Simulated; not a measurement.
**A series of single points on Mo**

System: Mo (I4/mmm, 1 atom in the cell).
Method: DFT r2SCAN, scalar-relativistic, plane waves, PAW, no spin polarisation.

The 5 runs differ only in the geometry, by a strain of the cell at fixed fractional positions. Against run 3, the strain is εxx = η and εyy = η. The structure derives from an entry of the Crystallography Open Database.

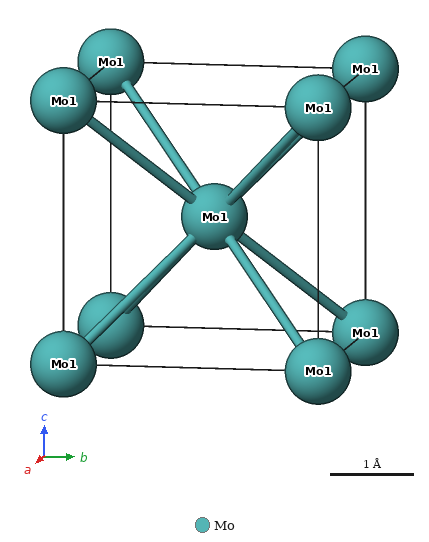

Figure 1. The structure of run 3 (ball-and-stick view of the cell 2 times as large as that of the calculation, set on its symmetry axes, seen slightly off an axis; atoms are numbered from 1 in the order of the input). An atom can appear more than once, as a periodic image.

**Input of run 3**
```yaml
crystal:
  lattice:
    - [-1.571, 1.571, 1.61813]
    - [1.571, -1.571, 1.61813]
    - [1.571, 1.571, -1.61813]
  atoms:
    - { symbol: Mo, position: [0.0, 0.0, 0.0] }
basis:
  ecutwfc: 500
kpoints:
  mp_grid: { grid: [22, 22, 22] }
hamiltonian:
  xc: r2scan
scf:
  occupations: { method: gaussian, width: 0.15 }
output:
  forces: true
  stress: true
  eigenvalues: true
```

Command:
```bash
dft run input.yaml --threads 1 --pin off --max-ram 2560MiB --backend cpu --events-out ev --progress --plain --runs-dir out
```

Run 4 differs from it as follows:
```diff
-    - [-1.571, 1.571, 1.61813]
-    - [1.571, -1.571, 1.61813]
-    - [1.571, 1.571, -1.61813]
+    - [-1.594565, 1.594565, 1.61813]
+    - [1.594565, -1.594565, 1.61813]
+    - [1.594565, 1.594565, -1.61813]
```

**Results, with one run withheld**

| run | strain parameter η (%) | free energy per atom, from the lowest run given (meV) | pressure (GPa) |
| --- | --- | --- | --- |
| 1 | −3.0000 | 45.74 | 12.23 |
| 2 | −1.5000 | 7.35 | 2.77 |
| 3 | 0.0000 | 0.00 | −5.37 |
| 4 | 1.5000 | ? | ? |
| 5 | 3.0000 | 65.58 | −18.41 |

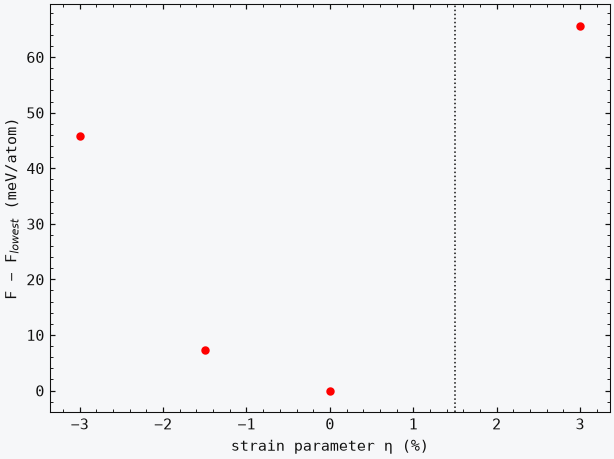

Figure 2. Free energy per atom of the runs given; the dotted line marks run 4.

Fit the runs given and predict run 4.

A quadratic polynomial in the coordinate, fitted to the 4 runs given, misses them by at most 0.93 meV per atom. With x = η + 0.3750, it reads F = −1.0907 − 1.3025 x + 6.2493 x² (meV per atom). At run 4 it gives 18.44 meV per atom, and the run itself gives 20.38. The fit has its minimum at η = −0.2708 %. The fit misses that run by 1.94 meV per atom.

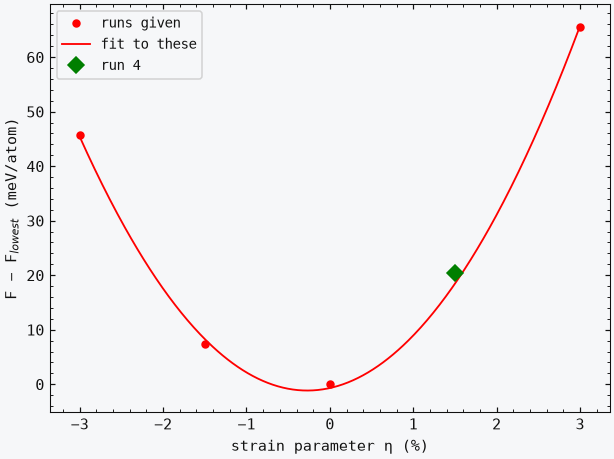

Figure 3. The fit and the withheld run.

**Output, shortened to warnings, some set-up lines, iterations and results (run 4)**
```
Basis set: ecut = 500 eV, 421 PW (Γ), exchange–correlation on 96×96×96 points (64 copies of the dense FFT grid, shifted against one another)
Symmetry: 16 space group operations
k-points: 834 of 10648
Initial density: superposition of atomic densities (neutral atoms: chi_scale 0, normalization atom), corrected by the library's trained network
[...]
SCF iter   1: F=—  HF=-4967.564677 eV  |F-HF|=—  |Δ(HF+E_count)|=         —  Δρ=1.01e-2  dr2=1.31e-2  dr2_τ=2.09e-2  ethr=1.77e-3  ⟨swp⟩=5.0  Hψ=55535  notcnv=0
SCF iter   2: F=—  HF=-4967.564006 eV  |F-HF|=—  |Δ(HF+E_count)|=   6.71e-4  Δρ=3.50e-3  dr2=3.64e-4  dr2_τ=5.67e-4  ethr=9.34e-5  ⟨swp⟩=2.5  Hψ=21752  notcnv=0
SCF iter   3: F=—  HF=-4967.564311 eV  |F-HF|=—  |Δ(HF+E_count)|=   3.05e-4  Δρ=1.66e-3  dr2=8.30e-5  dr2_τ=1.83e-5  ethr=2.60e-6  ⟨swp⟩=1.1  Hψ=9701  notcnv=0
SCF iter   4: F=—  HF=-4967.564404 eV  |F-HF|=—  |Δ(HF+E_count)|=   9.34e-5  Δρ=6.48e-5  dr2=2.81e-7  dr2_τ=5.31e-8  ethr=5.93e-7  ⟨swp⟩=3.0  Hψ=15465  notcnv=0
SCF iter   5: F=-4967.564404 eV  HF=-4967.564404 eV  |F-HF|=5.34e-9  |Δ(HF+E_count)|=   4.47e-8  Δρ=1.03e-5  dr2=1.28e-8  dr2_τ=3.34e-9  ethr=2.01e-9  ⟨swp⟩=2.0  Hψ=14223  …
SCF iter   6: F=-4967.564404 eV  HF=-4967.564404 eV  |F-HF|=1.12e-10  |Δ(HF+E_count)|=   1.00e-9  Δρ=1.62e-6  dr2=2.91e-10  dr2_τ=2.87e-11  ethr=9.13e-11  ⟨swp⟩=2.1  Hψ=31028 …
SCF 1 converged in 6 iterations: F = -4967.564404 eV  dr2 = 2.91e-10
SCF converged after 6 iterations
Free energy (F): -4967.564404 eV
Harris-Foulkes:  -4967.564404 eV  (|F-HF|=1.12e-10)
Internal energy: -4967.557969 eV  (E = F + TS)
E sigma→0 (E₀):  -4967.561186 eV
Entropy (-TS):   -0.006435 eV (-6.435 meV/atom)
Fermi energy:    19.799558 eV
--- Per-component energies (eV) ---
  E_band       = -84.217285
  E_kinetic    = 437.626067
  E_local      = -817.936182  (includes V_loc(G=0)·N_el)
  E_nonlocal   = 141.843495
  E_hartree    = 268.298082
  E_xc         = -177.799628
  E_vxc        = -255.199076  (∫ρ·V_xc dr)
  E_paw        = -3216.897277  (= ΣΔE_a)
  E_vpaw       = -144.059702  (= ΣTr[D̂ρ^β])
  E_aug_tail   = 0.000003  (compensation charges beyond the density's cutoff)
  E_vtau       = 16.911479  (kinetic-family band-sum trace: ∫τ·v_τ [+ j·A + Jᵃ·Aᵃ] dr)
  E_ewald      = -1602.471326
  E_core_change = -0.221204  (= ΣΔE_core)
  E_smearing   = -0.006435  (= −TS)
  E_closure    = 0.000000  (closes the sum)
  Σ components = -4967.564404   (vs F -4967.564404, Δ=0.00e0)
--- Forces (eV/Å), atoms counted from 1 ---
  atom   1  Mo    -0.00000000     0.00000000    -0.00000000
  max |Σ_I F_I| component: 4.31e-32 eV/Å
--- Stress (GPa, compression-positive) ---
      -10.948935       0.000000       0.000000
        0.000000     -10.948935      -0.000000
        0.000000       0.000000     -15.242828
  P = ⅓ Tr σ = -12.3802 GPa (-123.802 kbar)
```

Run times: 5 timed runs behind this (r2SCAN single point) needed 15 to 34 s of wall time each (median 30 s), on one thread of Intel Xeon at 2.5 GHz (Skylake/Cascade Lake). The hosts were shared, and the program was a development build.
